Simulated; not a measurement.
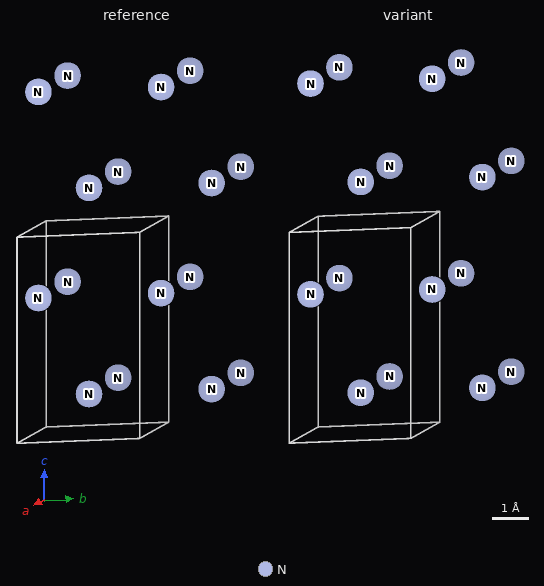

Left: a symmetric starting cell of N. Right: the same structure after one change, at the same scale. Style: ball-and-stick. Shown: the cell of the calculation, repeated 2 × 2 × 2 with one cell outlined, slightly off an axis.

Computed with DFT PBE, scalar-relativistic, plane waves, PAW. (plane-wave cutoff 420 eV; k-point mesh 15 × 15 × 8; occupations gaussian; smearing width 0.1 eV; no spin polarisation)

What distinguishes the right structure from the left one?

The cell is strained by +2.3 % along c and −0.7 % across it (volume +0.7 %), the atoms keeping their fractional coordinates. No relaxation follows. The starting cell wasn't computed here and needn't be at equilibrium, so the pressure needn't be due to the change alone.

What does the change do?

The pressure is −7.0 GPa (not all of it need come from the change, since the unchanged cell can be under pressure at this level too). The principal stresses (compression positive) are −6.5 GPa along c and −7.3 GPa across it. All forces vanish by symmetry. The space group stays P6_3/mmc (No. 194).

Time and hardware: the PBE single point behind this (2 atoms in its input) took 7 s (wall time) on one thread (processor not recorded). The program was a development build.
